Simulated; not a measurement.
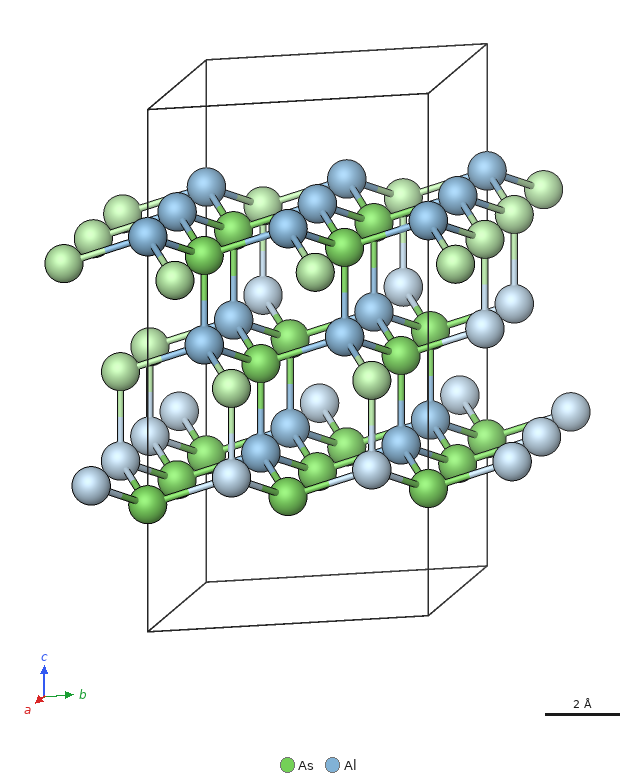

Fig. 1: The input geometry (ball-and-stick view of the 2 × 2 repeat of the cell, with the vacuum cut short, seen slightly off an axis; neighbours outside the cell are drawn fainter). An atom can appear more than once, as a periodic image.

**Geometry relaxation, with input and output: AlAs (part 1 of 2)**

System: AlAs (slab, 6 atoms in the cell).
Method: DFT PBEsol, scalar-relativistic, plane waves, PAW, no spin polarisation.

The structure derives from an entry of the Crystallography Open Database. The input holds or restrains some coordinates. It belongs to a series of runs on one base structure; here: clean slab, lower half held.

### What the program printed
```
Engine: dft, aarch64-unknown-linux-gnu
Pseudopotentials: kind: paw
Pseudopotential: As, paw, valence charge 15, recommended cutoff 420 eV (normal), As.paw
Pseudopotential: Al, paw, valence charge 3, recommended cutoff 420 eV (normal), Al.paw
Functional definition: PBEsol
  exchange = pbesol_x
  correlation = pbesol_c
Crystal: 6 atoms, lattice volume = 339.823 Å³
Basis set: ecut = 420 eV, 6669 PW (Γ), exchange–correlation on 54×54×360 points (8 copies of the dense FFT grid, shifted against one another)
Bands: 33, of which v1, the nominal top of the filled ones, is band 27 counted from 1 (26 counted from 0)
Symmetry: 6 space group operations
Space group: P3m1 (ITA 156), of the structure as read, at distance tolerance 7.0e-5 Å
k-points: 12 of 81 (time reversal used)
Non-local potential: As, projectors of the file, l = 0: 2, l = 1: 2, l = 2: 3, l = 3: 1
Non-local potential: Al, projectors of the file, l = 0: 2, l = 1: 2, l = 2: 1
PAW form: soft (Blöchl's): semilocal exchange-correlation on the pseudo side does not see the compensation charge
PAW frozen core: As, regenerated for the run's functional, and the local potential with it (the file was generated under x = pbe(κ = 0.804, μ = 0.2195149727645171), c = pbe(β = 0.06672455060314922))
PAW frozen core: Al, regenerated for the run's functional, and the local potential with it (the file was generated under x = pbe(κ = 0.804, μ = 0.2195149727645171), c = pbe(β = 0.06672455060314922))
PAW one-centre angular grid: As, 590 points (default); XC on 64 Gauss nodes
PAW one-centre angular grid: Al, 110 points (default); XC on 64 Gauss nodes
Initial density: superposition of atomic densities (neutral atoms: chi_scale 0, normalization atom), corrected by the library's trained network
Initial wavefunctions: pseudopotential atomic-orbital guess
Functional: x = pbesol(κ = 0.804, μ = 0.12345679012345678), c = pbesol(β = 0.046)
SCF iter   1: F=—  HF=-16012.919291 eV  |F-HF|=—  |Δ(HF+E_count)|=         —  Δρ=5.32e-3  dr2=2.92e0  ethr=1.77e-3  p=0.155 e·Å  D=8.26e-2 V/Å  ΔV_dip=-2.01 eV  dr2_dipole=1.60e0  V_vac-E_F(+/−)=3.66/5.67 eV  ⟨swp⟩=8.4  Hψ=1927  notcnv=0
efield: sawtooth ramp at fractional position 0.9800 (placed from the atoms, in the widest stretch of the axis that holds none; the zero of the levels goes with the place), width 0.0400; the density the first Hamiltonian is built on has a dipole p = 0.155 e·Å; the dipole correction subtracts the counter field D = 8.26e-2 V/Å, which shifts the + side's vacuum level by -2.01 eV against the − side's; the planar-averaged density in the ramp window peaks in size at 3.2e-6 e/Å³
preconditioner: auto → Resta (q_TF=auto, 2.008 Å⁻¹)  ε∞=2.7  [insulator: Δε(μ)=0.224 eV  Ē_g=7.664 eV  σ=0.050 eV  W_gap=1.00  n_scr=56 (ndim 8)  ℏωp=9.9 eV  f_vac=0.546  D(μ)=0.01/eV (n_scr^D=0)  ε∞_Penn≈2.7  vacuum switching on, ρ_ref=4.3e-3 e/Å³]
SCF iter   2: F=—  HF=-16022.099344 eV  |F-HF|=—  |Δ(HF+E_count)|=    9.18e0  Δρ=4.53e-2  dr2=3.13e2  ethr=1.77e-3  p=0.627 e·Å  D=3.34e-1 V/Å  ΔV_dip=-8.14 eV  dr2_dipole=1.78e2  V_vac-E_F(+/−)=0.04/8.17 eV  ⟨swp⟩=4.7  Hψ=715  notcnv=0  defer=20  recentre
preconditioner: auto → LDOS  [insulator: Δε(μ)=0.124 eV  Ē_g=7.019 eV  σ=0.050 eV  W_gap=0.83  n_scr=56 (ndim 8)  ℏωp=9.8 eV  f_vac=0.546  D(μ)=1.34/eV (n_scr^D=6)  ε∞_Penn≈2.9  β→1.0]
SCF iter   3: F=—  HF=-16012.865250 eV  |F-HF|=—  |Δ(HF+E_count)|=    9.23e0  Δρ=3.65e-3  dr2=1.42e0  ethr=1.77e-3  p=0.168 e·Å  D=8.96e-2 V/Å  ΔV_dip=-2.18 eV  dr2_dipole=7.66e-1  V_vac-E_F(+/−)=3.58/5.76 eV  ⟨swp⟩=3.4  Hψ=667  notcnv=0  defer=17
SCF iter   4: F=—  HF=-16012.834175 eV  |F-HF|=—  |Δ(HF+E_count)|=   3.11e-2  Δρ=2.67e-3  dr2=4.86e-1  ethr=1.77e-3  p=0.192 e·Å  D=1.02e-1 V/Å  ΔV_dip=-2.49 eV  dr2_dipole=2.84e-1  V_vac-E_F(+/−)=3.42/5.91 eV  ⟨swp⟩=1.5  Hψ=500  notcnv=0  defer=12
SCF iter   5: F=—  HF=-16012.839753 eV  |F-HF|=—  |Δ(HF+E_count)|=   5.58e-3  Δρ=2.76e-3  dr2=4.40e-1  ethr=9.00e-4  p=0.175 e·Å  D=9.34e-2 V/Å  ΔV_dip=-2.28 eV  dr2_dipole=2.51e-1  V_vac-E_F(+/−)=3.49/5.77 eV  ⟨swp⟩=1.8  Hψ=443  notcnv=0  defer=13
SCF iter   6: F=—  HF=-16012.834950 eV  |F-HF|=—  |Δ(HF+E_count)|=   4.80e-3  Δρ=2.40e-3  dr2=3.66e-1  ethr=8.15e-4  p=0.181 e·Å  D=9.65e-2 V/Å  ΔV_dip=-2.35 eV  dr2_dipole=2.04e-1  V_vac-E_F(+/−)=3.48/5.83 eV  ⟨swp⟩=1.0  Hψ=383  notcnv=0  defer=13
SCF iter   7: F=—  HF=-16012.831552 eV  |F-HF|=—  |Δ(HF+E_count)|=   3.40e-3  Δρ=1.90e-3  dr2=2.35e-1  ethr=6.77e-4  p=0.180 e·Å  D=9.58e-2 V/Å  ΔV_dip=-2.33 eV  dr2_dipole=1.37e-1  V_vac-E_F(+/−)=3.46/5.80 eV  ⟨swp⟩=1.0  Hψ=383  notcnv=0  defer=13
SCF iter   8: F=—  HF=-16012.827731 eV  |F-HF|=—  |Δ(HF+E_count)|=   3.82e-3  Δρ=5.19e-4  dr2=5.78e-3  ethr=4.35e-4  p=0.184 e·Å  D=9.82e-2 V/Å  ΔV_dip=-2.39 eV  dr2_dipole=3.02e-3  V_vac-E_F(+/−)=3.44/5.83 eV  ⟨swp⟩=1.2  Hψ=386  notcnv=0  defer=13
SCF iter   9: F=—  HF=-16012.827484 eV  |F-HF|=—  |Δ(HF+E_count)|=   2.47e-4  Δρ=1.97e-4  dr2=3.46e-4  ethr=1.07e-5  p=0.185 e·Å  D=9.88e-2 V/Å  ΔV_dip=-2.41 eV  dr2_dipole=2.07e-5  V_vac-E_F(+/−)=3.44/5.84 eV  ⟨swp⟩=1.1  Hψ=397  notcnv=0  defer=13
SCF iter  10: F=—  HF=-16012.827410 eV  |F-HF|=—  |Δ(HF+E_count)|=   7.47e-5  Δρ=5.28e-5  dr2=1.26e-4  ethr=6.40e-7  p=0.186 e·Å  D=9.90e-2 V/Å  ΔV_dip=-2.41 eV  dr2_dipole=5.80e-5  V_vac-E_F(+/−)=3.44/5.85 eV  ⟨swp⟩=2.1  Hψ=533  notcnv=0  defer=13
SCF iter  11: F=-16012.827398 eV  HF=-16012.827406 eV  |F-HF|=7.83e-6  |Δ(HF+E_count)|=   4.03e-6  Δρ=1.48e-5  dr2=4.91e-6  ethr=4.17e-8  p=0.186 e·Å  D=9.89e-2 V/Å  ΔV_dip=-2.41 eV  dr2_dipole=2.46e-6  V_vac-E_F(+/−)=3.44/5.85 eV  ⟨swp⟩=20.6  Hψ=3704  notcnv=0
SCF 1 converged in 11 iterations: F = -16012.827398 eV  dr2 = 4.91e-6
  greatest PAW one-centre occupation: 0.999 electrons in one spin orbital (limit 2), on the As atom at site 0 (counted from 0), in its partial waves of l = 2
relax step   1: F+E_penalty+E_count = -16012.82739786 eV  Δ(F+E_penalty+E_count) = +0.000e0 eV  max|allowed force component| = 8.809e-1 eV/Å  Δτ_max = 0.0000 Å  (11 SCF iters, dr2 threshold 2.25e-5 eV, accepted)
Initial density: handed on by an earlier stage of this run
Initial wavefunctions: those handed on with the density
iter 1 solved again at ethr=1.61e-3 eV; its pass at ethr=3.10e-3 eV (dr2=8.67e-1 eV) is discarded
SCF iter   1: F=—  HF=-16012.902948 eV  |F-HF|=—  |Δ(HF+E_count)|=         —  Δρ=2.94e-3  dr2=8.08e-1  ethr=1.61e-3  p=0.186 e·Å  D=9.89e-2 V/Å  ΔV_dip=-2.41 eV  dr2_dipole=4.47e-1  V_vac-E_F(+/−)=3.34/5.75 eV  ⟨swp⟩=1.0  Hψ=1424  notcnv=0  defer=13
efield: sawtooth ramp at fractional position 0.9800 (handed on by an earlier solve), width 0.0400; the density the first Hamiltonian is built on has a dipole p = 0.186 e·Å; the dipole correction subtracts the counter field D = 9.89e-2 V/Å, which shifts the + side's vacuum level by -2.41 eV against the − side's; the planar-averaged density in the ramp window peaks in size at 3.8e-7 e/Å³
preconditioner: auto → LDOS  [insulator: Δε(μ)=0.148 eV  Ē_g=7.662 eV  σ=0.050 eV  W_gap=0.73  n_scr=56 (ndim 8)  ℏωp=9.9 eV  f_vac=0.550  D(μ)=1.85/eV (n_scr^D=6)  ε∞_Penn≈2.7  β→1.0]
SCF iter   2: F=—  HF=-16013.026069 eV  |F-HF|=—  |Δ(HF+E_count)|=   1.23e-1  Δρ=1.14e-2  dr2=1.12e1  ethr=1.50e-3  p=0.248 e·Å  D=1.32e-1 V/Å  ΔV_dip=-3.22 eV  dr2_dipole=6.62e0  V_vac-E_F(+/−)=3.09/6.30 eV  ⟨swp⟩=2.4  Hψ=491  notcnv=0  defer=14  recentre
SCF iter   3: F=—  HF=-16012.890662 eV  |F-HF|=—  |Δ(HF+E_count)|=   1.35e-1  Δρ=1.91e-3  dr2=3.55e-1  ethr=1.50e-3  p=0.190 e·Å  D=1.01e-1 V/Å  ΔV_dip=-2.47 eV  dr2_dipole=1.96e-1  V_vac-E_F(+/−)=3.35/5.82 eV  ⟨swp⟩=1.3  Hψ=489  notcnv=0  defer=15
SCF iter   4: F=—  HF=-16012.885404 eV  |F-HF|=—  |Δ(HF+E_count)|=   5.26e-3  Δρ=7.38e-4  dr2=3.22e-2  ethr=6.57e-4  p=0.195 e·Å  D=1.04e-1 V/Å  ΔV_dip=-2.53 eV  dr2_dipole=1.45e-2  V_vac-E_F(+/−)=3.33/5.85 eV  ⟨swp⟩=1.2  Hψ=392  notcnv=0  defer=16
SCF iter   5: F=—  HF=-16012.884576 eV  |F-HF|=—  |Δ(HF+E_count)|=   8.28e-4  Δρ=2.70e-4  dr2=3.63e-3  ethr=5.96e-5  p=0.196 e·Å  D=1.04e-1 V/Å  ΔV_dip=-2.54 eV  dr2_dipole=1.67e-3  V_vac-E_F(+/−)=3.33/5.88 eV  ⟨swp⟩=1.1  Hψ=389  notcnv=0  defer=16
SCF iter   6: F=—  HF=-16012.884491 eV  |F-HF|=—  |Δ(HF+E_count)|=   8.53e-5  Δρ=1.24e-4  dr2=9.20e-4  ethr=6.71e-6  p=0.196 e·Å  D=1.05e-1 V/Å  ΔV_dip=-2.55 eV  dr2_dipole=4.59e-4  V_vac-E_F(+/−)=3.34/5.89 eV  ⟨swp⟩=1.6  Hψ=405  notcnv=0  defer=16
SCF iter   7: F=—  HF=-16012.884469 eV  |F-HF|=—  |Δ(HF+E_count)|=   2.19e-5  Δρ=5.89e-5  dr2=2.08e-4  ethr=1.70e-6  p=0.196 e·Å  D=1.05e-1 V/Å  ΔV_dip=-2.55 eV  dr2_dipole=9.87e-5  V_vac-E_F(+/−)=3.34/5.89 eV  ⟨swp⟩=1.9  Hψ=432  notcnv=0  defer=16
SCF iter   8: F=-16012.884442 eV  HF=-16012.884464 eV  |F-HF|=2.20e-5  |Δ(HF+E_count)|=   5.64e-6  Δρ=1.76e-5  dr2=1.57e-5  ethr=8.98e-8  p=0.196 e·Å  D=1.05e-1 V/Å  ΔV_dip=-2.55 eV  dr2_dipole=7.29e-6  V_vac-E_F(+/−)=3.34/5.89 eV  ⟨swp⟩=19.4  Hψ=3395  notcnv=0
SCF 2 converged in 8 iterations: F = -16012.884442 eV  dr2 = 1.57e-5
relax step   2: F+E_penalty+E_count = -16012.88444151 eV  Δ(F+E_penalty+E_count) = -5.704e-2 eV  max|allowed force component| = 3.168e-1 eV/Å  Δτ_max = 0.0952 Å  (8 SCF iters, dr2 threshold 4.85e-5 eV, accepted)
SCF iter   1: F=—  HF=-16012.895070 eV  |F-HF|=—  |Δ(HF+E_count)|=         —  Δρ=1.42e-3  dr2=1.26e-1  ethr=2.58e-3  p=0.196 e·Å  D=1.05e-1 V/Å  ΔV_dip=-2.55 eV  dr2_dipole=6.26e-2  V_vac-E_F(+/−)=3.32/5.87 eV  ⟨swp⟩=3.1  Hψ=685  notcnv=0  defer=15
efield: sawtooth ramp at fractional position 0.9800 (handed on by an earlier solve), width 0.0400; the density the first Hamiltonian is built on has a dipole p = 0.196 e·Å; the dipole correction subtracts the counter field D = 1.05e-1 V/Å, which shifts the + side's vacuum level by -2.55 eV against the − side's; the planar-averaged density in the ramp window peaks in size at 4.1e-7 e/Å³
preconditioner: auto → LDOS  [metal: Δε(μ)=0.040 eV  Ē_g=7.633 eV  σ=0.050 eV  W_gap=0.39  n_scr=56 (ndim 8)  ℏωp=9.9 eV  f_vac=0.549  D(μ)=2.91/eV (n_scr^D=8)  β→1.0]
SCF iter   2: F=—  HF=-16012.896898 eV  |F-HF|=—  |Δ(HF+E_count)|=   1.83e-3  Δρ=1.81e-3  dr2=2.46e-1  ethr=2.34e-4  p=0.211 e·Å  D=1.12e-1 V/Å  ΔV_dip=-2.73 eV  dr2_dipole=1.42e-1  V_vac-E_F(+/−)=3.26/6.00 eV  ⟨swp⟩=2.2  Hψ=547  notcnv=0  defer=15
SCF iter   3: F=—  HF=-16012.892733 eV  |F-HF|=—  |Δ(HF+E_count)|=   4.17e-3  Δρ=3.73e-4  dr2=9.34e-3  ethr=2.34e-4  p=0.199 e·Å  D=1.06e-1 V/Å  ΔV_dip=-2.58 eV  dr2_dipole=5.29e-3  V_vac-E_F(+/−)=3.30/5.89 eV  ⟨swp⟩=1.6  Hψ=398  notcnv=0  defer=15
SCF iter   4: F=—  HF=-16012.892588 eV  |F-HF|=—  |Δ(HF+E_count)|=   1.44e-4  Δρ=5.95e-5  dr2=8.04e-5  ethr=1.73e-5  p=0.201 e·Å  D=1.07e-1 V/Å  ΔV_dip=-2.60 eV  dr2_dipole=1.70e-5  V_vac-E_F(+/−)=3.30/5.90 eV  ⟨swp⟩=1.1  Hψ=382  notcnv=0  defer=15
SCF iter   5: F=—  HF=-16012.892590 eV  |F-HF|=—  |Δ(HF+E_count)|=   1.76e-6  Δρ=1.99e-5  dr2=5.73e-6  ethr=1.16e-8  p=0.201 e·Å  D=1.07e-1 V/Å  ΔV_dip=-2.60 eV  dr2_dipole=1.83e-6  V_vac-E_F(+/−)=3.30/5.90 eV  ⟨swp⟩=19.2  Hψ=3813  notcnv=0
SCF iter   6: F=-16012.892582 eV  HF=-16012.892591 eV  |F-HF|=8.86e-6  |Δ(HF+E_count)|=   6.70e-7  Δρ=1.25e-5  dr2=5.91e-6  ethr=1.06e-8  p=0.201 e·Å  D=1.07e-1 V/Å  ΔV_dip=-2.60 eV  dr2_dipole=3.48e-6  V_vac-E_F(+/−)=3.30/5.90 eV  ⟨swp⟩=11.8  Hψ=3077  notcnv=0
SCF 3 converged in 6 iterations: F = -16012.892582 eV  dr2 = 5.91e-6
relax step   3: F+E_penalty+E_count = -16012.89258177 eV  Δ(F+E_penalty+E_count) = -8.140e-3 eV  max|allowed force component| = 2.839e-2 eV/Å  Δτ_max = 0.0458 Å  (6 SCF iters, dr2 threshold 6.27e-6 eV, accepted)
iter 1 solved again at ethr=1.23e-8 eV; its pass at ethr=3.10e-3 eV (dr2=6.64e-6 eV) is discarded
SCF iter   1: F=—  HF=-16012.892582 eV  |F-HF|=—  |Δ(HF+E_count)|=         —  Δρ=1.30e-5  dr2=6.62e-6  ethr=1.23e-8  p=0.201 e·Å  D=1.07e-1 V/Å  ΔV_dip=-2.60 eV  dr2_dipole=3.90e-6  V_vac-E_F(+/−)=3.30/5.90 eV  ⟨swp⟩=1.0  Hψ=1080  notcnv=0
efield: sawtooth ramp at fractional position 0.9800 (handed on by an earlier solve), width 0.0400; the density the first Hamiltonian is built on has a dipole p = 0.201 e·Å; the dipole correction subtracts the counter field D = 1.07e-1 V/Å, which shifts the + side's vacuum level by -2.60 eV against the − side's; the planar-averaged density in the ramp window peaks in size at 4.3e-7 e/Å³
preconditioner: auto → LDOS  [insulator: Δε(μ)=0.081 eV  Ē_g=7.623 eV  σ=0.050 eV  W_gap=0.61  n_scr=56 (ndim 8)  ℏωp=9.9 eV  f_vac=0.549  D(μ)=3.67/eV (n_scr^D=10)  ε∞_Penn≈2.7  β→1.0]
SCF iter   2: F=—  HF=-16012.892591 eV  |F-HF|=—  |Δ(HF+E_count)|=   8.72e-6  Δρ=1.04e-5  dr2=3.64e-6  ethr=1.23e-8  p=0.200 e·Å  D=1.07e-1 V/Å  ΔV_dip=-2.60 eV  dr2_dipole=1.90e-6  V_vac-E_F(+/−)=3.30/5.90 eV  ⟨swp⟩=2.0  Hψ=437  notcnv=0
SCF iter   3: F=—  HF=-16012.892590 eV  |F-HF|=—  |Δ(HF+E_count)|=   9.68e-8  Δρ=4.16e-6  dr2=6.76e-7  ethr=6.73e-9  p=0.200 e·Å  D=1.07e-1 V/Å  ΔV_dip=-2.60 eV  dr2_dipole=3.68e-7  V_vac-E_F(+/−)=3.30/5.90 eV  ⟨swp⟩=1.9  Hψ=392  notcnv=0
SCF iter   4: F=-16012.892590 eV  HF=-16012.892590 eV  |F-HF|=4.09e-8  |Δ(HF+E_count)|=   1.76e-9  Δρ=2.01e-6  dr2=5.64e-8  ethr=1.85e-10  p=0.200 e·Å  D=1.07e-1 V/Å  ΔV_dip=-2.60 eV  dr2_dipole=2.12e-9  V_vac-E_F(+/−)=3.30/5.90 eV  ⟨swp⟩=10.4  Hψ=2792  notcnv=0
SCF 4 converged in 4 iterations: F = -16012.892590 eV  dr2 = 5.64e-8
relax step   4: F+E_penalty+E_count = -16012.89259046 eV  Δ(F+E_penalty+E_count) = -8.685e-6 eV  max|allowed force component| = 2.896e-2 eV/Å  Δτ_max = 0.0000 Å  (4 SCF iters, accepted)
SCF iter   1: F=—  HF=-16012.893119 eV  |F-HF|=—  |Δ(HF+E_count)|=         —  Δρ=5.28e-4  dr2=2.26e-2  ethr=7.12e-4  p=0.200 e·Å  D=1.07e-1 V/Å  ΔV_dip=-2.60 eV  dr2_dipole=1.25e-2  V_vac-E_F(+/−)=3.29/5.89 eV  ⟨swp⟩=2.0  Hψ=643  notcnv=0  defer=15
efield: sawtooth ramp at fractional position 0.9800 (handed on by an earlier solve), width 0.0400; the density the first Hamiltonian is built on has a dipole p = 0.200 e·Å; the dipole correction subtracts the counter field D = 1.07e-1 V/Å, which shifts the + side's vacuum level by -2.60 eV against the − side's; the planar-averaged density in the ramp window peaks in size at 4.3e-7 e/Å³
preconditioner: auto → LDOS  [insulator: Δε(μ)=0.081 eV  Ē_g=7.635 eV  σ=0.050 eV  W_gap=0.55  n_scr=56 (ndim 8)  ℏωp=9.9 eV  f_vac=0.551  D(μ)=3.39/eV (n_scr^D=10)  ε∞_Penn≈2.7  β→1.0]
SCF iter   2: F=—  HF=-16012.893325 eV  |F-HF|=—  |Δ(HF+E_count)|=   2.06e-4  Δρ=5.81e-4  dr2=2.87e-2  ethr=4.19e-5  p=0.205 e·Å  D=1.09e-1 V/Å  ΔV_dip=-2.66 eV  dr2_dipole=1.66e-2  V_vac-E_F(+/−)=3.27/5.93 eV  ⟨swp⟩=1.0  Hψ=492  notcnv=0  defer=15
SCF iter   3: F=—  HF=-16012.892876 eV  |F-HF|=—  |Δ(HF+E_count)|=   4.49e-4  Δρ=1.42e-4  dr2=8.56e-4  ethr=4.19e-5  p=0.201 e·Å  D=1.07e-1 V/Å  ΔV_dip=-2.61 eV  dr2_dipole=4.76e-4  V_vac-E_F(+/−)=3.29/5.90 eV  ⟨swp⟩=1.0  Hψ=381  notcnv=0  defer=15
SCF iter   4: F=—  HF=-16012.892858 eV  |F-HF|=—  |Δ(HF+E_count)|=   1.73e-5  Δρ=2.18e-5  dr2=1.31e-5  ethr=1.59e-6  p=0.201 e·Å  D=1.07e-1 V/Å  ΔV_dip=-2.61 eV  dr2_dipole=4.94e-6  V_vac-E_F(+/−)=3.29/5.90 eV  ⟨swp⟩=1.3  Hψ=386  notcnv=0  defer=15
SCF iter   5: F=—  HF=-16012.892875 eV  |F-HF|=—  |Δ(HF+E_count)|=   1.68e-5  Δρ=9.24e-6  dr2=2.13e-6  ethr=2.43e-8  p=0.201 e·Å  D=1.07e-1 V/Å  ΔV_dip=-2.61 eV  dr2_dipole=9.40e-7  V_vac-E_F(+/−)=3.29/5.90 eV  ⟨swp⟩=2.0  Hψ=523  notcnv=0  defer=15
SCF iter   6: F=—  HF=-16012.892875 eV  |F-HF|=—  |Δ(HF+E_count)|=   9.58e-8  Δρ=4.17e-6  dr2=4.80e-7  ethr=3.94e-9  p=0.201 e·Å  D=1.07e-1 V/Å  ΔV_dip=-2.61 eV  dr2_dipole=1.85e-7  V_vac-E_F(+/−)=3.29/5.90 eV  ⟨swp⟩=1.5  Hψ=398  notcnv=0  defer=15
SCF iter   7: F=—  HF=-16012.892875 eV  |F-HF|=—  |Δ(HF+E_count)|=   9.06e-9  Δρ=1.85e-6  dr2=1.31e-7  ethr=8.90e-10  p=0.201 e·Å  D=1.07e-1 V/Å  ΔV_dip=-2.61 eV  dr2_dipole=5.74e-8  V_vac-E_F(+/−)=3.29/5.90 eV  ⟨swp⟩=2.5  Hψ=625  notcnv=0  defer=15
SCF iter   8: F=-16012.892875 eV  HF=-16012.892875 eV  |F-HF|=2.36e-8  |Δ(HF+E_count)|=   4.96e-9  Δρ=7.75e-7  dr2=2.02e-8  ethr=1.85e-10  p=0.201 e·Å  D=1.07e-1 V/Å  ΔV_dip=-2.61 eV  dr2_dipole=9.93e-9  V_vac-E_F(+/−)=3.29/5.90 eV  ⟨swp⟩=16.2  Hψ=2888  notcnv=0
SCF 5 converged in 8 iterations: F = -16012.892875 eV  dr2 = 2.02e-8
relax step   5: F+E_penalty+E_count = -16012.89287515 eV  Δ(F+E_penalty+E_count) = -2.847e-4 eV  max|allowed force component| = 3.800e-3 eV/Å  Δτ_max = 0.0216 Å  (8 SCF iters, accepted)
```

Run time: a run of the PBEsol relaxation behind this (6 atoms in its input) took 37 s of wall time on 2 threads of Intel Xeon Platinum 8259CL (Skylake/Cascade Lake), with a peak memory of 0.61 GiB. The command was `dft run input.yaml --threads 2 --pin off --max-ram 5120MiB --backend cpu --events-out ev --progress --plain --runs-dir out`. The host was shared, and the program was a development build.
